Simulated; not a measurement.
Here is a crystal structure:

```
Zn Te S
1.0
     7.69659    0.00000    0.00000
     0.00000    7.69659    0.00000
     0.00000    0.00000   10.88462
Zn Te S
16 2 12
Direct
  0.25315 0.50000 0.75820
  0.71044 0.50000 0.22152
  0.50000 0.75361 0.50155
  0.50000 0.24639 0.50155
  0.50000 0.16062 0.99538
  0.50000 0.83938 0.99538
  0.74685 0.50000 0.75820
  0.28956 0.50000 0.22152
  0.75315 0.00000 0.25820
  0.21044 0.00000 0.72152
  0.00000 0.25361 0.00155
  0.00000 0.74639 0.00155
  0.00000 0.66062 0.49538
  0.00000 0.33938 0.49538
  0.24685 0.00000 0.25820
  0.78956 0.00000 0.72152
  0.50000 0.50000 0.91249
  0.00000 0.00000 0.41249
  0.24650 0.23964 0.12698
  0.24650 0.76036 0.12698
  0.75350 0.23964 0.12698
  0.75350 0.76036 0.12698
  0.50000 0.00000 0.37724
  0.50000 0.50000 0.37405
  0.74650 0.73964 0.62698
  0.74650 0.26036 0.62698
  0.25350 0.73964 0.62698
  0.25350 0.26036 0.62698
  0.00000 0.50000 0.87724
  0.00000 0.00000 0.87405
```

Question: Say what kind of structure these coordinates give.

Answer: The solid is Zn$_{8}$TeS$_{6}$. The structure has Imm2 (No. 44) symmetry and a body-centred orthorhombic lattice. The cell comprises 2 formula units: 16 Zn, 2 Te, 12 S. Te is linked to four Zn at 2.54 to 2.76 Å. S is linked to four Zn in a distorted tetrahedral arrangement at 2.28 to 2.50 Å. Some metal-metal contacts may not be counted. The bonds build a three-dimensional framework.

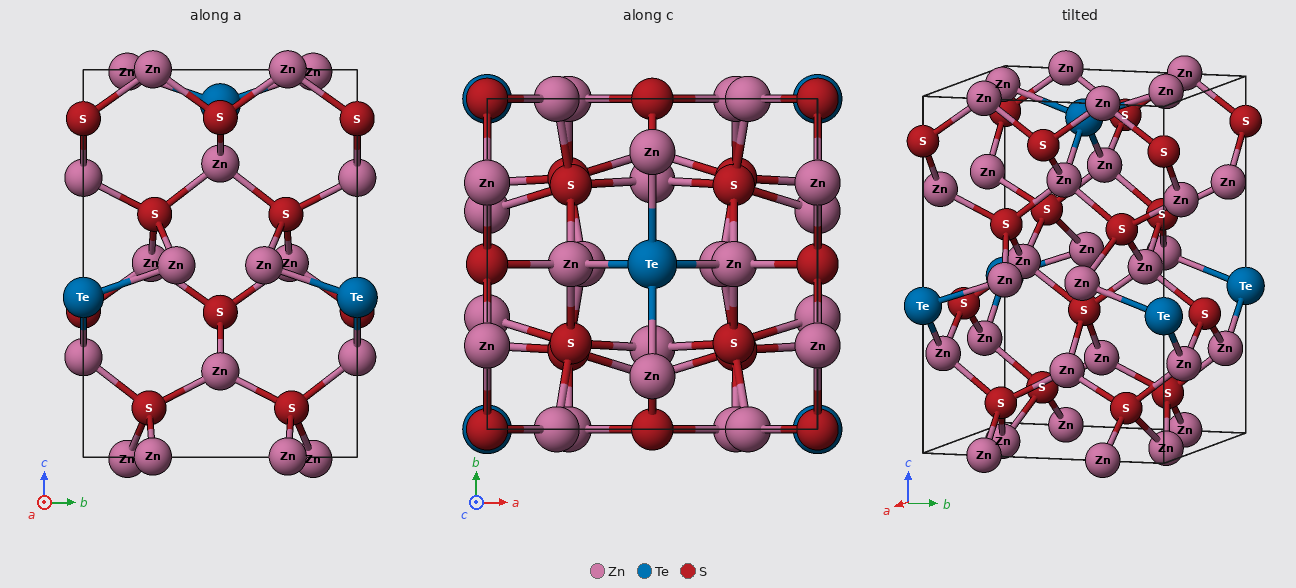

Ball-and-stick representation of a periodic structure, projected along the a axis, along the c axis and slightly off an axis. The lines enclose the conventional unit cell; boundary atoms appear with their images.

The cell started as a structure listed in the Materials Project, repeated into a supercell with a point defect put in. Later steps of the study changed the cell or its atoms. It was run through an electronic-structure code as a DFT input.

Time and hardware: a run of the PBE path search behind this (15 atoms in its input) took 8.7 min of wall time on 4 threads of Intel Xeon Platinum 8488C (Sapphire Rapids), with a peak memory of 2.1 GiB. Launch command: `dft run input.yaml --threads 4 --pin off --max-ram 8192MiB --backend cpu --events-out ev --progress --plain --runs-dir out`. The host was shared, and the program was a development build.
